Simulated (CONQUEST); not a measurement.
# Energy of MoTe2 along an even scaling of the cell

System: MoTe2 (12 atoms in the cell).
Method: Kohn-Sham DFT of a periodic cell, PBE, PseudoDojo NC PBE, no spin polarisation (CONQUEST 1.3).

The 7 runs differ only in the geometry, by an even scaling of the cell at fixed fractional positions. The structure derives from an entry of the Crystallography Open Database.

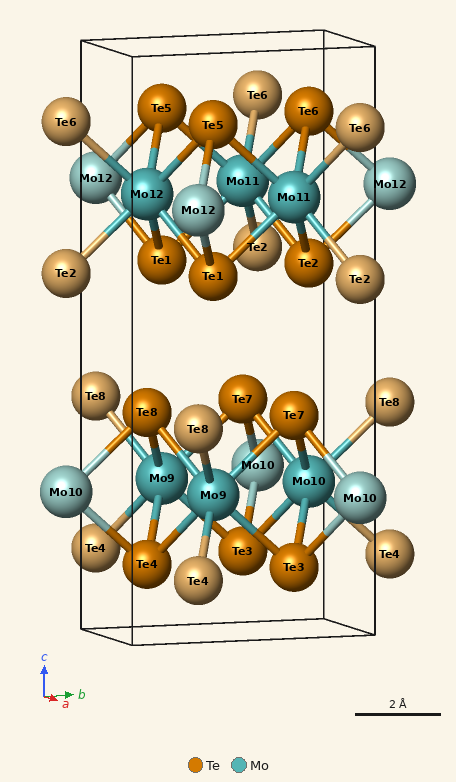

Figure 1. The structure of run 4 (ball-and-stick view of the cell of the calculation, seen slightly off an axis; neighbours outside the cell are drawn fainter; atoms are numbered from 1 in the order of the input).

### Input of run 4
```
IO.Title Te2Mo
IO.Coordinates coords.dat
IO.FractionalAtomicCoords T
IO.Iprint 2
IO.Iprint_init 1
General.NumberOfSpecies 2
General.PseudopotentialType hamann
AtomMove.TypeOfRun static
AtomMove.FullStress T
Grid.PointsAlongX 36
Grid.PointsAlongY 60
Grid.PointsAlongZ 144
DM.SolutionMethod diagon
Diag.MPMesh T
Diag.GammaCentred T
Diag.MPMeshX 8
Diag.MPMeshY 5
Diag.MPMeshZ 2
Diag.kT 0.00183747
minE.SCTolerance 1e-6
SC.MaxIters 100
IO.AtomChargeOutput T
SC.KerkerPreCondition T
SC.KerkerFactor 0.3
SC.LinearMixingFactor 0.3
%block ChemicalSpeciesLabel
1 127.600 Te
2 95.940 Mo
%endblock
```

Command:
```bash
Conquest
```

Lattice vectors (Å) and fractional positions of run 4:
```
   3.518200    0.000000    0.000000
   0.000000    6.093701    0.000000
   0.000000    0.000000   13.973600
Te  0.000000  0.333333  0.621000
Te  0.500000  0.833333  0.621000
Te  0.000000  0.666667  0.121000
Te  0.500000  0.166667  0.121000
Te  0.000000  0.333333  0.879000
Te  0.500000  0.833333  0.879000
Te  0.000000  0.666667  0.379000
Te  0.500000  0.166667  0.379000
Mo  0.000000  0.333333  0.250000
Mo  0.500000  0.833333  0.250000
Mo  0.000000  0.666667  0.750000
Mo  0.500000  0.166667  0.750000
```

Run 3 has the same physical settings and fractional positions; its lattice vectors (Å) are:
```
   3.494587    0.000000    0.000000
   0.000000    6.052803    0.000000
   0.000000    0.000000   13.879815
```

### Results, with one run withheld

```tsv
run	volume per atom (Å³)	free energy per atom, from the lowest run given (meV)	pressure (GPa)	gap on the mesh (eV)
1	23.467	122.65	15.15	0.69
2	23.966	80.92	11.72	0.72
3	24.466	?	?	?
4	24.965	25.74	6.21	0.77
5	25.464	10.37	3.73	0.78
6	25.963	2.06	1.57	0.79
7	26.463	0.00	−0.24	0.80
```

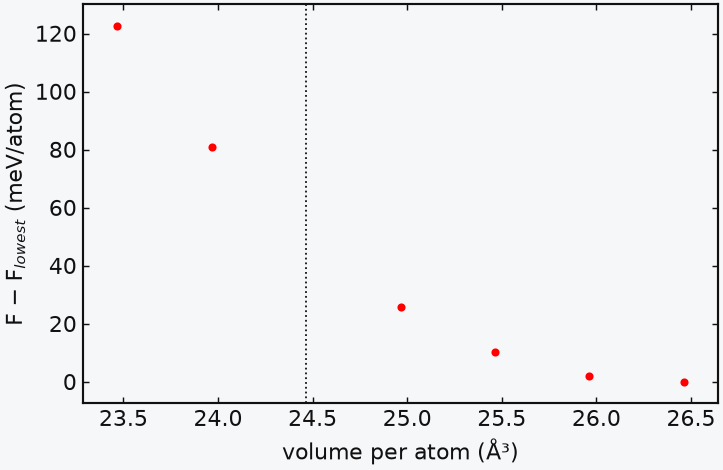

Figure 2. Free energy per atom of the runs given; the dotted line marks run 3.

Estimate the energy of run 3 from the others.

A cubic polynomial in V^(−2/3) (the Birch–Murnaghan form), fitted to the 6 runs given, misses them by at most 0.01 meV per atom. With x = V^(−2/3) − 0.11693 Å⁻², it reads F = 24.047 + 11845 x + 1.4745e+06 x² + 4.8674e+06 x³ (meV per atom). At run 3 it gives 48.92 meV per atom, and the run itself gives 49.05. The slope of the fit gives a pressure −dF/dV of 8.80 GPa there, and the run prints 8.74 GPa. The two needn't agree exactly: the fit is approximate, and the printed stress carries an error of its own. The fit has its minimum at 26.385 Å³ per atom, where V d²F/dV² gives 97.2 GPa. Cell shape and fractional positions are held, so this is the stiffness under even scaling; the relaxed bulk modulus wasn't computed and can be far lower in a crystal of layers, chains or molecules like this one. The gap on the mesh goes, without turning, from 0.69 eV in run 1 to 0.80 eV in run 7; run 3 has 0.75 eV. These are gaps of this functional on this mesh, which can miss the band edges; they aren't the measured gap.

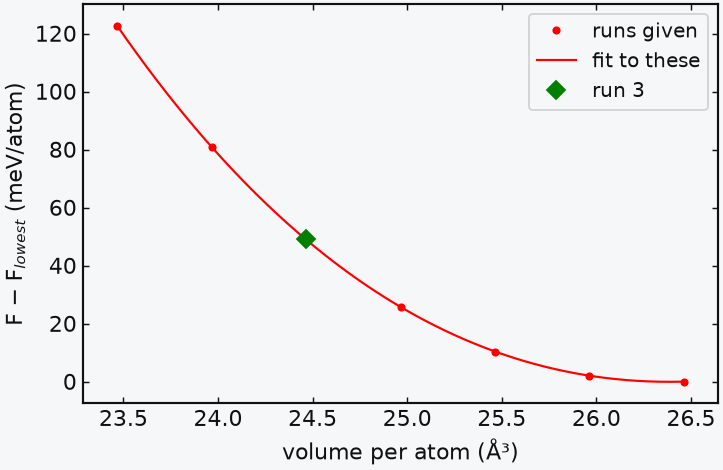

Figure 3. The fit and the withheld run.

### Some lines of the output (run 3)
```
[...]
          DFT Total Energy                 :     -1119.762342116538093 Ha
          Free Energy (E-TS)               :     -1119.762352029190652 Ha
          DFT Total Energy                 :     -1119.762341771383490 Ha
          Free Energy (E-TS)               :     -1119.762350451504290 Ha
          DFT Total Energy                 :     -1119.762345358202765 Ha
          Free Energy (E-TS)               :     -1119.762349838308182 Ha
          DFT Total Energy                 :     -1119.762345636798273 Ha
          Free Energy (E-TS)               :     -1119.762350058360880 Ha
          DFT Total Energy                 :     -1119.762346191005236 Ha
          Free Energy (E-TS)               :     -1119.762349624463923 Ha
          DFT Total Energy                 :     -1119.762346666374015 Ha
      | Free Energy as E-TS      =     -1119.762349624463923 Ha
      |* DFT total energy        =     -1119.762346666374015 Ha
    force: Average pressure:      8.74436642 GPa
```

Notes: Points of doubt noted for this run: small atomic basis. With a small basis of atomic orbitals these values can differ much from converged plane-wave results.

Cost: 7 timed runs behind this (PBE equation of state) took 2.2 to 2.4 min of wall time each (median 2.2 min), on one thread of Intel Xeon Platinum 8488C (Sapphire Rapids). The hosts were shared, so the times are rough.
